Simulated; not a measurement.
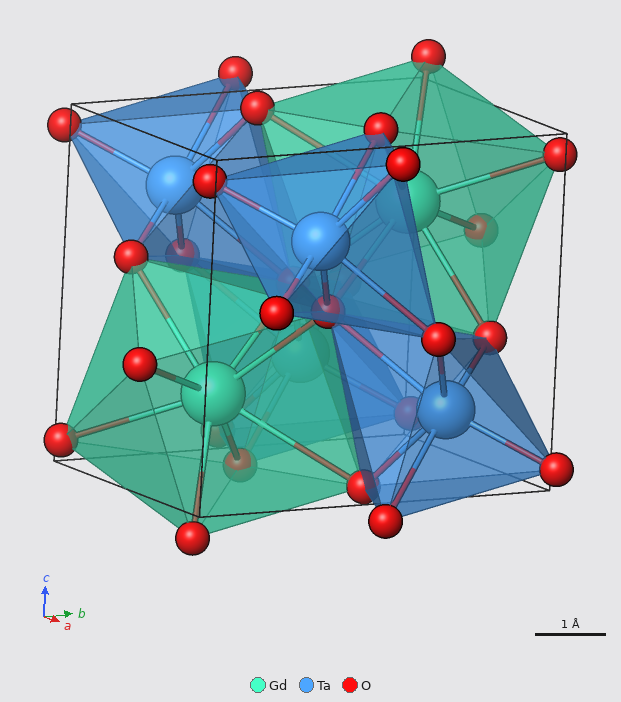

Figure 1. The input geometry (polyhedral view of the cell of the calculation, seen slightly off an axis; polyhedra are completed across the faces of the cell).

GdTaO4: single-point calculation (part 1 of 2)

System: GdTaO4 (P2/c, 12 atoms in the cell).
Method: DFT, r2SCAN, plane waves, PAW, spin-polarised.

The structure derives from an entry of the Crystallography Open Database. Figures and captions count atoms from 1; the log counts them from 0 in places.

### Output
```
Engine: dft, x86_64-unknown-linux-gnu
Pseudopotentials: kind: paw
Pseudopotential: Gd, paw, valence charge 18, recommended cutoff 500 eV (meta_gga), Gd.paw
Pseudopotential: Ta, paw, valence charge 13, recommended cutoff 500 eV (meta_gga), Ta.paw
Pseudopotential: O, paw, valence charge 6, recommended cutoff 500 eV (meta_gga), O.paw
Functional definition: r2SCAN
  parameter k0 = 0.174
  parameter k1 = 0.065
  parameter a1 = 4.9479
  exchange = r2scan_x(k0 = k0, k1 = k1, a1 = a1)
  correlation = r2scan_c
Crystal: 12 atoms, lattice volume = 151.642 Å³
Basis set: ecut = 500 eV, 3851 PW (Γ), exchange–correlation on 160×180×160 points (64 copies of the dense FFT grid, shifted against one another)
Bands: 75, of which v1, the nominal top of the filled ones, is band 55 counted from 1 (54 counted from 0)
Symmetry: 4 space group operations
Space group: P2/c (ITA 13), of the structure as read, at distance tolerance 5.3e-5 Å
Magnetic group: BNS 13.65 (UNI 72), of the structure as read, at distance tolerance 5.3e-5 Å
k-points: 30 of 64
Non-local potential: Gd, projectors of the file, l = 0: 3, l = 1: 2, l = 2: 2, l = 3: 3
Non-local potential: Ta, projectors of the file, l = 0: 3, l = 1: 2, l = 2: 2, l = 3: 1
Non-local potential: O, projectors of the file, l = 0: 2, l = 1: 2, l = 2: 1
PAW form: soft (Blöchl's): semilocal exchange-correlation on the pseudo side does not see the compensation charge
PAW frozen core: Gd, regenerated for the run's functional (the file was generated under x = pbe(κ = 0.804, μ = 0.2195149727645171), c = pbe(β = 0.06672455060314922))
PAW frozen core: Ta, regenerated for the run's functional (the file was generated under x = pbe(κ = 0.804, μ = 0.2195149727645171), c = pbe(β = 0.06672455060314922))
PAW frozen core: O, regenerated for the run's functional (the file was generated under x = pbe(κ = 0.804, μ = 0.2195149727645171), c = pbe(β = 0.06672455060314922))
PAW one-centre angular grid: Gd, 2702 points (default); XC on 224 Gauss nodes
PAW one-centre angular grid: Ta, 590 points (default); XC on 160 Gauss nodes
PAW one-centre angular grid: O, 302 points (default); XC on 160 Gauss nodes
Initial density: superposition of atomic densities (chi_scale 0.1, normalization cell, long waves kept (reshape's long-wave potential 0.02 eV rms))
Starting moments: Σ|m| = 14 μB on 2 of 12 sites
Initial wavefunctions: pseudopotential atomic-orbital guess
Functional: x = r2scan, c = r2scan; τ floored in thin density (d = 2e-4 eV/Å³)
SCF iter   1: F=—  HF=-43152.286204 eV  |F-HF|=—  |Δ(HF+E_count)|=         —  Δρ=4.88e-2 (↑4.88e-2 ↓3.50e-2)  dr2=1.23e1  dr2_τ=3.17e-1  dr2_m=6.97e-1  M=14.000 μB ∫|m|=14.001 μB  β_m=1.00  ethr=3.10e-3  ⟨swp⟩=6.0  Hψ=17000  notcnv=0  defer=3
Mixer restart at iter 1: flushing history
preconditioner: auto → Resta (q_TF=auto, 2.586 Å⁻¹)  ε∞=5.9  [insulator: Δε(μ)=1.360 eV  Ē_g=12.945 eV  σ=0.050 eV  W_gap=1.00  n_scr=38 (ndim 8)  ℏωp=28.6 eV  f_vac=0.000  D(μ)=0.00/eV (n_scr^D=0)  ε∞_Penn≈5.9]
spin=Collinear: Resta preconditioning applied to the charge; magnetization (m = ρ↑ − ρ↓) channel mixes plain (no charge-response kernel on spin).
SCF iter   2: F=—  HF=-43150.657021 eV  |F-HF|=—  |Δ(HF+E_count)|=    1.63e0  Δρ=2.61e-2 (↑2.61e-2 ↓2.44e-2)  dr2=4.99e0  dr2_τ=5.13e-2  dr2_m=2.12e-2  M=14.000 μB ∫|m|=14.005 μB  β_m=1.00  ethr=3.10e-3  ⟨swp⟩=2.5  Hψ=8231  notcnv=0  defer=599  κ⁻¹=1.0e0(r=1)
SCF iter   3: F=—  HF=-43150.509856 eV  |F-HF|=—  |Δ(HF+E_count)|=   1.47e-1  Δρ=1.43e-2 (↑1.43e-2 ↓1.36e-2)  dr2=9.59e-1  dr2_τ=1.78e-2  dr2_m=6.87e-3  M=14.000 μB ∫|m|=14.014 μB  β_m=1.00  ethr=3.10e-3  ⟨swp⟩=2.9  Hψ=8044  notcnv=0  defer=601  κ⁻¹=9.1e-2(r=2)
SCF iter   4: F=—  HF=-43150.855784 eV  |F-HF|=—  |Δ(HF+E_count)|=   3.46e-1  Δρ=7.67e-3 (↑7.32e-3 ↓7.67e-3)  dr2=2.55e-1  dr2_τ=3.55e-3  dr2_m=6.18e-4  M=14.000 μB ∫|m|=14.041 μB  β_m=1.00  ethr=8.72e-4  ⟨swp⟩=3.3  Hψ=8279  notcnv=0  defer=598  κ⁻¹=1.4e-2(r=3)
SCF iter   5: F=—  HF=-43151.081425 eV  |F-HF|=—  |Δ(HF+E_count)|=   2.26e-1  Δρ=3.30e-3 (↑2.67e-3 ↓3.30e-3)  dr2=5.84e-2  dr2_τ=5.95e-4  dr2_m=5.03e-4  M=14.000 μB ∫|m|=14.093 μB  β_m=1.00  ethr=2.32e-4  ⟨swp⟩=2.7  Hψ=8260  notcnv=0  defer=591  κ⁻¹=3.1e-3(r=4)
SCF iter   6: F=—  HF=-43151.122157 eV  |F-HF|=—  |Δ(HF+E_count)|=   4.07e-2  Δρ=1.62e-3 (↑1.62e-3 ↓1.54e-3)  dr2=1.75e-2  dr2_τ=1.28e-4  dr2_m=1.74e-5  M=14.000 μB ∫|m|=14.116 μB  β_m=1.00  ethr=5.31e-5  ⟨swp⟩=2.3  Hψ=8500  notcnv=0  defer=552  κ⁻¹=6.1e-4(r=5)
SCF iter   7: F=—  HF=-43151.118560 eV  |F-HF|=—  |Δ(HF+E_count)|=   3.60e-3  Δρ=6.18e-4 (↑5.67e-4 ↓6.18e-4)  dr2=1.90e-3  dr2_τ=3.36e-5  dr2_m=2.21e-5  M=14.000 μB ∫|m|=14.129 μB  β_m=1.00  ethr=1.59e-5  ⟨swp⟩=2.1  Hψ=8278  notcnv=0  defer=547  κ⁻¹=6.3e-5(r=6)
SCF iter   8: F=—  HF=-43151.119302 eV  |F-HF|=—  |Δ(HF+E_count)|=   7.43e-4  Δρ=3.66e-4 (↑3.62e-4 ↓3.66e-4)  dr2=6.16e-4  dr2_τ=1.28e-5  dr2_m=2.57e-6  M=14.000 μB ∫|m|=14.131 μB  β_m=1.00  ethr=1.73e-6  ⟨swp⟩=2.0  Hψ=7880  notcnv=0  defer=543  κ⁻¹=3.2e-5(r=7)
SCF iter   9: F=—  HF=-43151.120103 eV  |F-HF|=—  |Δ(HF+E_count)|=   8.01e-4  Δρ=2.43e-4 (↑2.11e-4 ↓2.43e-4)  dr2=2.37e-4  dr2_τ=4.28e-6  dr2_m=1.53e-6  M=14.000 μB ∫|m|=14.128 μB  β_m=1.00  ethr=5.60e-7  ⟨swp⟩=2.1  Hψ=7454  notcnv=0  defer=539  κ⁻¹=7.8e-6(r=8)
SCF iter  10: F=—  HF=-43151.120525 eV  |F-HF|=—  |Δ(HF+E_count)|=   4.23e-4  Δρ=1.24e-4 (↑1.13e-4 ↓1.24e-4)  dr2=6.56e-5  dr2_τ=4.91e-7  dr2_m=2.93e-7  M=14.000 μB ∫|m|=14.125 μB  β_m=1.00  ethr=2.15e-7  ⟨swp⟩=2.0  Hψ=8120  notcnv=0  defer=539  κ⁻¹=4.8e-6(r=8)
SCF iter  11: F=—  HF=-43151.120539 eV  |F-HF|=—  |Δ(HF+E_count)|=   1.36e-5  Δρ=5.30e-5 (↑5.30e-5 ↓4.70e-5)  dr2=1.09e-5  dr2_τ=1.46e-7  dr2_m=1.81e-7  M=14.000 μB ∫|m|=14.125 μB  β_m=1.00  ethr=5.96e-8  ⟨swp⟩=2.8  Hψ=6556  notcnv=0  defer=539  κ⁻¹=6.4e-6(r=8)
SCF iter  12: F=—  HF=-43151.120528 eV  |F-HF|=—  |Δ(HF+E_count)|=   1.11e-5  Δρ=2.03e-5 (↑1.66e-5 ↓2.03e-5)  dr2=1.02e-6  dr2_τ=4.66e-8  dr2_m=2.21e-8  M=14.000 μB ∫|m|=14.125 μB  β_m=1.00  ethr=9.89e-9  ⟨swp⟩=2.1  Hψ=7590  notcnv=0  defer=530  κ⁻¹=4.9e-6(r=8)
SCF iter  13: F=—  HF=-43151.120530 eV  |F-HF|=—  |Δ(HF+E_count)|=   1.93e-6  Δρ=1.29e-5 (↑1.29e-5 ↓1.27e-5)  dr2=5.23e-7  dr2_τ=1.57e-8  dr2_m=5.10e-10  M=14.000 μB ∫|m|=14.125 μB  β_m=1.00  ethr=9.32e-10  ⟨swp⟩=2.0  Hψ=6969  notcnv=0  defer=530  κ⁻¹=1.9e-6(r=8)
SCF iter  14: F=—  HF=-43151.120532 eV  |F-HF|=—  |Δ(HF+E_count)|=   1.97e-6  Δρ=4.56e-6 (↑4.19e-6 ↓4.56e-6)  dr2=8.19e-8  dr2_τ=1.45e-9  dr2_m=7.87e-10  M=14.000 μB ∫|m|=14.125 μB  β_m=1.00  ethr=4.75e-10  ⟨swp⟩=2.4  Hψ=7814  notcnv=0  defer=530  κ⁻¹=7.6e-7(r=8)
SCF iter  15: F=-43151.120532 eV  HF=-43151.120532 eV  |F-HF|=1.17e-8  |Δ(HF+E_count)|=   1.14e-8  Δρ=2.78e-6 (↑2.78e-6 ↓2.43e-6)  dr2=2.49e-8  dr2_τ=5.42e-10  dr2_m=2.13e-10  M=14.000 μB ∫|m|=14.125 μB  ethr=7.44e-11  ⟨swp⟩=15.6  Hψ=33680  notcnv=0
SCF 1 converged in 15 iterations: F = -43151.120532 eV  dr2 = 2.49e-8
  greatest PAW one-centre occupation: 0.998 electrons in one spin orbital (limit 2), on the Ta atom at site 3 (counted from 0), in its partial waves of l = 0
```

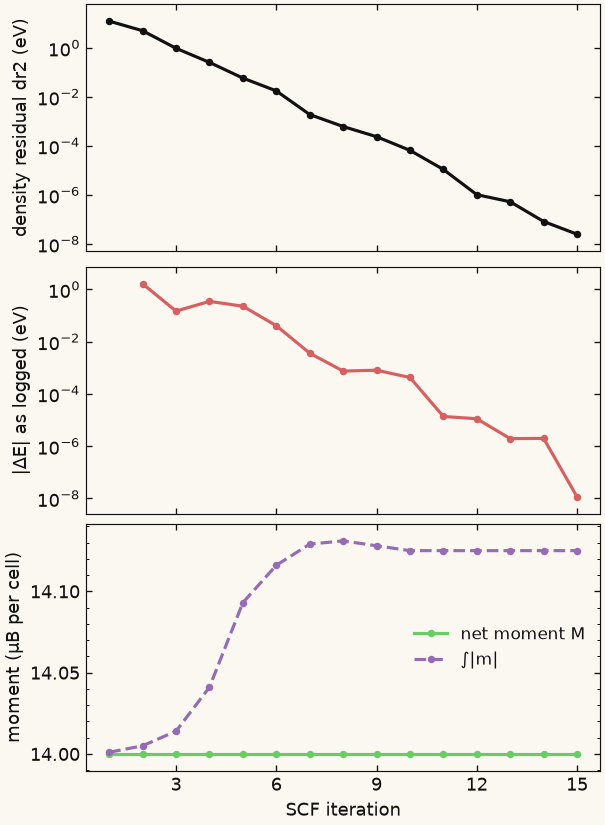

Figure 2. Convergence of the self-consistent field: density residual dr2, size of the energy change and magnetic moment against the SCF iteration. The residual falls at every step. The net moment stays at 14.0 μB per cell.

```
this state was not tested for a lower state beside it, because the mixer in use, unlike msr1, does not test its closes by its own steps (another_mixer; see scf.mixing.algorithm and scf.lower_state_search)
SCF converged after 15 iterations
Magnetization: 14.0000 μB (62.0000 up, 48.0000 down)
Absolute magnetization: 14.1263 μB (∫|ρ↑−ρ↓|, with the PAW one-centre terms)
Spin contamination: 0.0209 ħ² per cell (⟨S²⟩ above its minimum at these occupations)
Per-site moments (μB) at R_I (Å): [(6.871352331482619, 0.957252098341785), (6.871352331482617, 0.9572520983417854), (0.0008334762205109518, 0.770470024649858), (0.0008334762205109594, 0.7704700246498579), (-0.005576161271677294, 0.8183441522650595), (-0.0055761612716775325, 0.8183441522650596), (-0.005576161271677423, 0.8183441522650596), (-0.0055761612716772905, 0.8183441522650599), (-0.0072239968020259135, 0.7704700246498581), (-0.0072239968020259004, 0.770470024649858), (-0.007223996802025616, 0.7704700246498579), (-0.007223996802025931, 0.7704700246498579)]
Free energy (F): -43151.120532 eV
Harris-Foulkes:  -43151.120532 eV  (|F-HF|=1.17e-8)
Internal energy: -43151.120532 eV  (E = F + TS)
E sigma→0 (E₀):  -43151.120532 eV
Fermi energy:    12.434140 eV
--- Per-component energies (eV) ---
  E_band       = -389.262359
  E_kinetic    = 2950.255898
  E_local      = -7892.499670  (includes V_loc(G=0)·N_el)
  E_nonlocal   = 979.669509
  E_hartree    = 3027.953567
  E_xc         = -1452.183374
  E_vxc        = -1860.854792  (∫ρ·V_xc dr)
  E_paw        = -31063.607193  (= ΣΔE_a)
  E_vpaw       = -728.505798  (= ΣTr[D̂ρ^β])
  E_aug_tail   = 0.008337  (compensation charges beyond the density's cutoff)
  E_vtau       = 106.757249  (kinetic-family band-sum trace: ∫τ·v_τ [+ j·A + Jᵃ·Aᵃ] dr)
  E_ewald      = -9699.628169
  E_core_change = -1.089437  (= ΣΔE_core)
  E_smearing   = -0.000000  (= −TS)
  E_closure    = -0.000000  (closes the sum)
  Σ components = -43151.120532   (vs F -43151.120532, Δ=0.00e0)
--- Forces (eV/Å), atoms counted from 1 ---
  atom   1  Gd     0.00000000     0.00049799     0.00000000
  atom   2  Gd    -0.00000000    -0.00049799    -0.00000000
  atom   3  Ta    -0.00000000     0.00402695    -0.00000000
  atom   4  Ta     0.00000000    -0.00402695     0.00000000
  atom   5  O      0.00084287     0.00005173     0.00084999
  atom   6  O     -0.00084287     0.00005173    -0.00084999
  atom   7  O     -0.00084287    -0.00005173    -0.00084999
  atom   8  O      0.00084287    -0.00005173     0.00084999
  atom   9  O     -0.00196098    -0.00073709     0.00039785
  atom  10  O      0.00196098    -0.00073709    -0.00039785
  atom  11  O      0.00196098     0.00073709    -0.00039785
  atom  12  O     -0.00196098     0.00073709     0.00039785
  max |Σ_I F_I| component: 8.67e-19 eV/Å
--- Stress (GPa, compression-positive) ---
       -0.099049       0.000000      -0.003590
        0.000000      -0.093885       0.000000
       -0.003580       0.000000      -0.080788
  P = ⅓ Tr σ = -0.0912 GPa (-0.912 kbar)
--- Band table (eV; the first three rows and the last of 60) ---
  k-point 0 ↑: bands = ["-58.6360", "-58.6296", "-33.5235", "-33.4972", "-24.6792", "-24.6466", "-24.5955", "-24.5503", "-24.5228", "-24.4980", "-10.8837", "-10.8483", "-10.8119", "-10.3709", "-10.2942", "-10.2224", "-8.3951", "-7.3375", "-7.2121", "-7.0726", "-6.7034", "-6.3671", "-6.1462", "-6.0620", "5.1387", "5.3370", "5.5463", "5.6744", "5.8528", "5.9135", "7.1206", "7.1629", "7.2207", "7.4005", "7.5408", "7.6570", "7.7630", "7.8919", "7.9405", "7.9517", "7.9897", "8.0027", "8.0723", "8.0965", "8.1013", "8.1288", "8.1698", "8.3274", "8.3703", "8.3932", "8.5392", "8.5550", "8.7025", "8.7239", "8.7913", "9.1487", "9.4950", "9.6601", "9.7439", "9.9980", "10.1033", "10.1608", "15.1240", "15.1412", "15.3839", "15.6230", "15.9082", "16.1834", "16.3014", "16.9591", "17.4869", "17.5953", "17.9825", "18.2650", "18.3312"]
  k-point 1 ↑: bands = ["-58.6350", "-58.6305", "-33.5197", "-33.5011", "-24.6742", "-24.6515", "-24.5880", "-24.5560", "-24.5201", "-24.5021", "-10.8497", "-10.8182", "-10.7212", "-10.4725", "-10.4462", "-10.3025", "-8.0644", "-7.2901", "-7.1807", "-7.1138", "-6.6053", "-6.3580", "-6.3279", "-6.1950", "5.3723", "5.3819", "5.6173", "5.7972", "6.0819", "6.4010", "6.6066", "6.8455", "6.9182", "7.3621", "7.4124", "7.5453", "7.7434", "7.7890", "7.9394", "7.9528", "8.0195", "8.0749", "8.0930", "8.1296", "8.1743", "8.1898", "8.2168", "8.2306", "8.3384", "8.5031", "8.5548", "8.6202", "8.7315", "8.8462", "8.9025", "8.9892", "9.3565", "9.6509", "9.6583", "9.9175", "10.0073", "10.0476", "15.1799", "15.2953", "15.3989", "15.6498", "15.9120", "16.2218", "16.5313", "16.8705", "17.6181", "17.7471", "17.8005", "18.1731", "18.4409"]
  k-point 2 ↑: bands = ["-58.6328", "-58.6328", "-33.5104", "-33.5104", "-24.6628", "-24.6628", "-24.5712", "-24.5712", "-24.5118", "-24.5118", "-10.7599", "-10.7599", "-10.6149", "-10.6149", "-10.5098", "-10.5098", "-7.4857", "-7.4857", "-7.1148", "-7.1148", "-6.5623", "-6.5623", "-6.3342", "-6.3342", "5.7089", "5.7089", "5.8085", "5.8085", "6.1580", "6.1580", "6.7559", "6.7559", "6.9070", "6.9070", "7.3887", "7.3887", "7.6751", "7.6751", "7.8511", "7.8511", "8.1004", "8.1004", "8.1224", "8.1224", "8.1680", "8.1680", "8.2430", "8.2430", "8.4807", "8.4807", "8.5515", "8.5515", "8.6977", "8.6977", "9.1678", "9.1678", "9.4311", "9.4311", "9.6863", "9.6863", "9.9302", "9.9302", "15.2692", "15.2692", "15.5896", "15.5896", "16.3136", "16.3136", "16.4734", "16.4734", "17.7487", "17.7487", "17.9615", "17.9615", "18.7339"]
```

The run behind this (12 atoms in its input) took 41 s of wall time on 4 threads of Intel Xeon Platinum 8259CL (Skylake/Cascade Lake), with a peak memory of 1.4 GiB. Launch command: `dft run input.yaml --threads 4 --pin off --max-ram 8192MiB --backend cpu --events-out ev --progress --plain --runs-dir out`. The host was shared with other jobs. The program was a development build.
